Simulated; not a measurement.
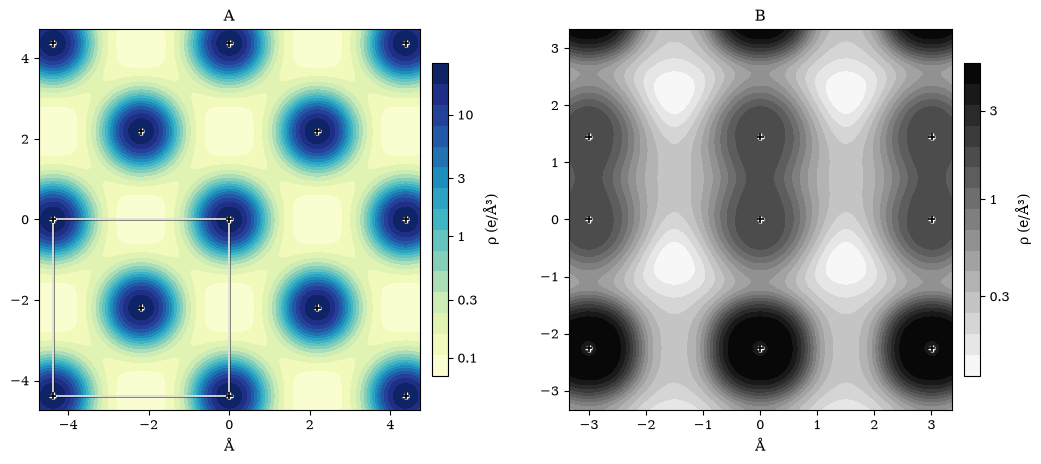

The valence charge density (pseudo) of 2 systems, each on a plane through atoms (crosses mark nuclei in the plane).

The calculation used DFT PBEsol, scalar-relativistic, plane waves, PAW.

System 1: Cd, the (010) plane of the conventional cell. Space group Fm-3m; a cell that goes back to a database of computed crystals (as listed there, or changed since), not necessarily the ambient phase.

```yaml
crystal:
  lattice:
    - [4.37856, 0.00000, 0.00000]
    - [0.00000, 4.37856, 0.00000]
    - [0.00000, 0.00000, 4.37856]
  atoms:
    - { symbol: Cd, position: [0.00000, 0.50000, 0.50000] }
    - { symbol: Cd, position: [0.50000, 0.00000, 0.50000] }
    - { symbol: Cd, position: [0.50000, 0.50000, 0.00000] }
    - { symbol: Cd, position: [0.00000, 0.00000, 0.00000] }
```

System 2: WC2, the (100) plane of the conventional cell. Space group I4/mmm.

Which map belongs to which system?

Answer. Panel A is system 1, Cd: the plane holds Cd. Cd–Cd (3.10 Å): ρ is about 0.16 e/Å³ halfway. Panel B is system 2, WC2: the plane holds C and W. C–C (1.45 Å): ρ at the midpoint is about 1.7 e/Å³.

Of two timed runs behind this (PBEsol cell relaxation; inputs of 3 to 4 atoms), the shorter took 19 s of wall time and the longer 1.8 min, on one thread of Intel Xeon Platinum 8259CL (Skylake/Cascade Lake). The hosts were shared with other jobs. The program was a development build.
